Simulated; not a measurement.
System: YAu, space group Pm-3m (No. 221).

Structure:
```xyz
2
Lattice="3.5590 0.0000 0.0000 0.0000 3.5590 0.0000 0.0000 0.0000 3.5590" Properties=species:S:1:pos:R:3 pbc="T T T"
Y     1.7795    1.7795    1.7795
Au    0.0000    0.0000    0.0000
```

Computed with an electronic-structure code: one atom of a crystal moved over a plane, all else fixed, by plane-wave density functional theory with PAW datasets, free energies less that of the undisturbed cell. Level: PBEsol, no spin polarisation.

| setting | value |
| --- | --- |
| wave cutoff | 420 eV |
| k mesh | 14×14×14 |
| occupations | Gaussian |
| smearing width | 0.15 eV |
| k shift | (0, 0, 0) (mesh steps) |
| start | as given |
| moved atom | 1 |
| direction 1 | (0.7071, 0.7071, 0) (Cartesian unit vector) |
| direction 2 | (0, 0, 1) (Cartesian unit vector) |

Predict the map of the energy change over displacement d2 and displacement d1. The grid: displacement d2 −0.45, −0.225, 0, 0.225, 0.45 Å; displacement d1 −0.45, −0.225, 0, 0.225, 0.45 Å.

At the origin the energy is lower than all eight neighbouring grid points, so a minimum lies at or close to the given structure. The energy change is least, 0.0000 eV/cell, at displacement d2 of 0 Å and displacement d1 of 0 Å, and largest, 0.7804 eV/cell, at displacement d2 of −0.45 Å and displacement d1 of −0.45 Å (and at equivalent points).

Energy change (eV/cell); rows displacement d1 (Å), columns displacement d2 (Å):
```csv
,-0.45,-0.225,0,0.225,0.45
-0.45,0.7804,0.4098,0.2929,0.4098,0.7804
-0.225,0.3680,0.1332,0.0613,0.1332,0.3680
0,0.2542,0.0589,0.0000,0.0589,0.2542
0.225,0.3680,0.1332,0.0613,0.1332,0.3680
0.45,0.7804,0.4098,0.2929,0.4098,0.7804
```

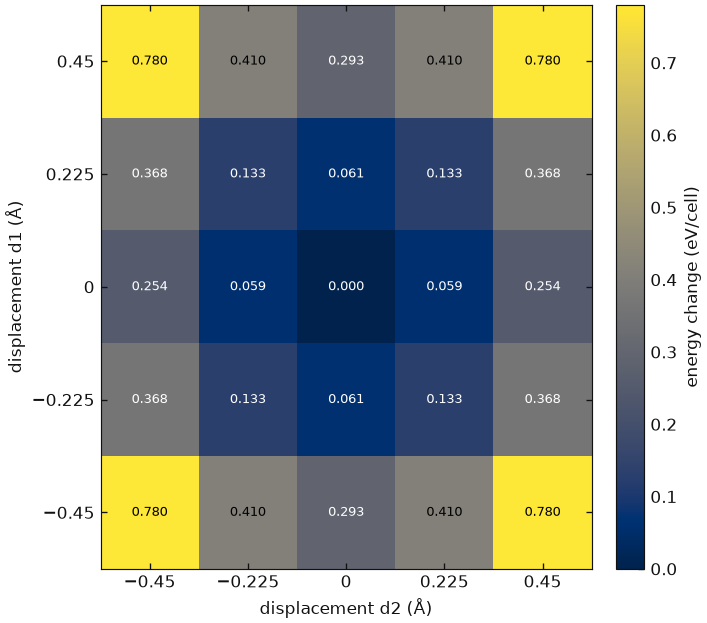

Keep in mind: reference crystal is not relaxed.

Run times: 9 of the runs behind this (PBEsol single point; inputs of 2 atoms) took 6.7 to 75 s of wall time each (median 31 s), on one thread of Arm Neoverse V1. Launch command: `dft run input.yaml --threads 1 --pin off --max-ram 2560MiB --backend cpu --events-out ev --progress --plain --runs-dir out`. The hosts were shared, so the times are rough. The program was a development build.
